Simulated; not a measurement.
The compound is ZnSe (space group P6_3mc, No. 186), taken as a calculation's input that goes back to an entry of the Crystallography Open Database (an earlier step may have relaxed or displaced it).

```xyz
4
Lattice="3.9800 0.0000 0.0000 -1.9900 3.4468 0.0000 0.0000 0.0000 6.5300" Properties=species:S:1:pos:R:3 pbc="T T T"
Zn    0.0000    2.2979    0.0000
Zn    1.9900    1.1489    3.2650
Se    0.0000    2.2979    2.5141
Se    1.9900    1.1489    5.7791
```

Bonds are taken as Se–Zn below 2.8 Å; no other contact counts. The graph is simplified in the usual way: terminal and isolated atoms are pruned, two-connected atoms become edges.

What net does this leave?

The result is a uninodal 4-connected, three-periodic net: Zn and Se are 4-connected nodes. It is the lon net, known from lonsdaleite, wurtzite and tridymite. It is a single net, without interpenetration.

```tsv
node	links	point symbol	coordination sequence
Zn and Se	4	6⁶	4 12 25 44 67 96 130 170 214 264
```

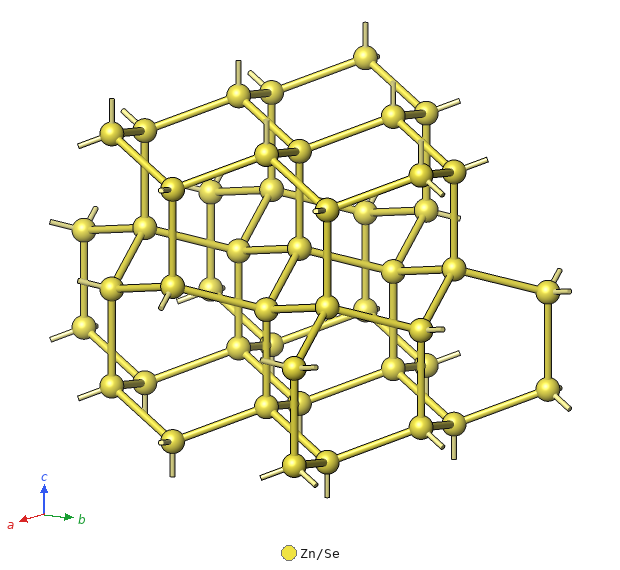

Nodes are coloured by topological kind. Edges to nodes outside the piece are drawn as stubs.

Cost: the PBEsol single point behind this (4 atoms in its input) took 9 s (wall time) on one thread (processor not recorded). The program was a development build.
